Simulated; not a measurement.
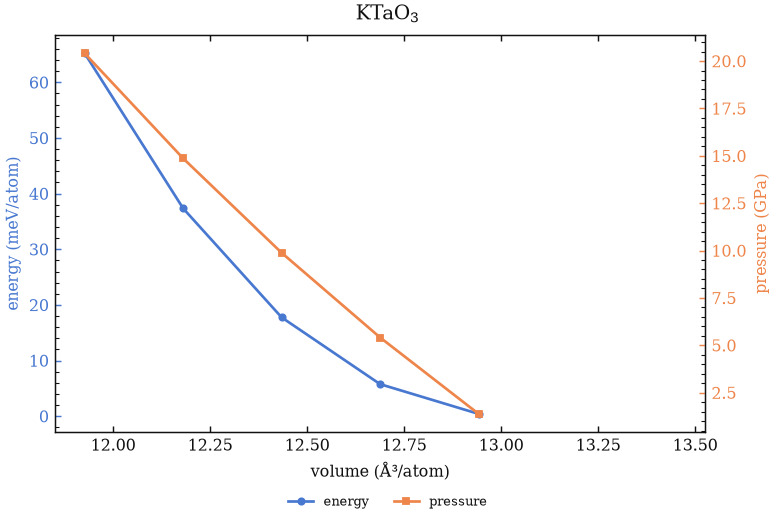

The picture above shows the energy and pressure against volume for KTaO₃, space group Pm-3m (No. 221).

Structure:
```cif
data_structure
_symmetry_space_group_name_H-M 'P 1'
_symmetry_Int_Tables_number 1
_cell_length_a 3.9883
_cell_length_b 3.9883
_cell_length_c 3.9883
_cell_angle_alpha 90.000
_cell_angle_beta 90.000
_cell_angle_gamma 90.000
_cell_volume 63.44
loop_
_atom_site_label
_atom_site_type_symbol
_atom_site_fract_x
_atom_site_fract_y
_atom_site_fract_z
_atom_site_occupancy
Ta1 Ta 0.00000 0.00000 0.00000 1
K1 K 0.50000 0.50000 0.50000 1
O1 O 0.00000 0.00000 0.50000 1
O2 O 0.00000 0.50000 0.00000 1
O3 O 0.50000 0.00000 0.00000 1
```

Calculation: plane-wave DFT, no spin polarisation; energies at scaled volumes of the given cell, shape and fractions fixed, counted from the fit's minimum, third-order Birch-Murnaghan fit. Level: PBE.

```csv
setting,value
k mesh,7×7×7
occupations,Fermi–Dirac
smearing width,0.05 eV
potentials,built-in PAW
wave cutoff,420 eV
density cutoff,1680 eV
```

The points at volume 13.20 Å³/atom and 13.45 Å³/atom are left out of the plot. What values does the calculation give there?

| volume (Å³/atom) | energy (meV/atom) | pressure (GPa) |
| --- | --- | --- |
| 13.20 | 1.11 | −2.23 |
| 13.45 | 7.24 | −5.48 |

Time and hardware: the PBE equation of state behind this (5 atoms in its input) took 13 s of wall time on 2 threads of Intel Xeon at 2.7 GHz. The host was shared, so the time is rough. The program was a development build.
